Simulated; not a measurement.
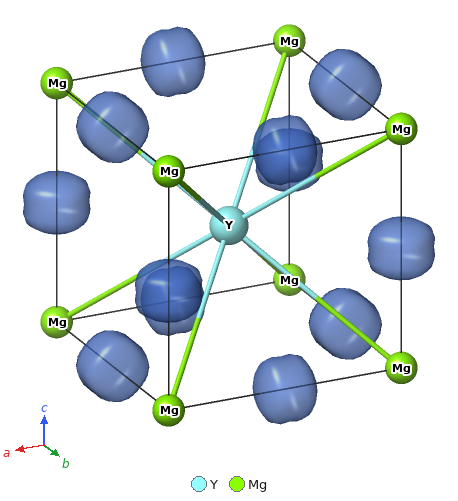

*YMg. Isosurface of the ELF at 0.7 (blue), seen at an oblique angle. Core shells and regions of very low density are left out. Sticks mark near contacts.*

Space group Pm-3m; computed without spin polarisation.

Theory: DFT, PBEsol, PAW with the program's default frozen-core files, scalar-relativistic.

Core electrons are frozen (PAW), and the valence fields are smoothed inside the atomic spheres.

Question: Identify the bonds, lone pairs and shells in this picture.

Answer: The surface consists of three pockets between the atoms, centred on no nucleus (multi-centre or interstitial), counted in one cell of 2 atoms. Regions shared between cells count once.

Values along the shortest contacts:
Y–Mg (3.29 Å): the ELF is about 0.25 at the midpoint (no shared electron pair shows on this line).

Question: Metal or insulator at this level of theory?

Answer: It has no gap at the Fermi level in this calculation.

Time and hardware: the run behind this (2 atoms in its input) needed 2.8 s of wall time on one thread (processor not recorded). The command was `dft run input.yaml --threads 1 --pin off --max-ram 2048MiB --backend cpu --events-out ev --progress --plain --runs-dir out`. The program was a development build.
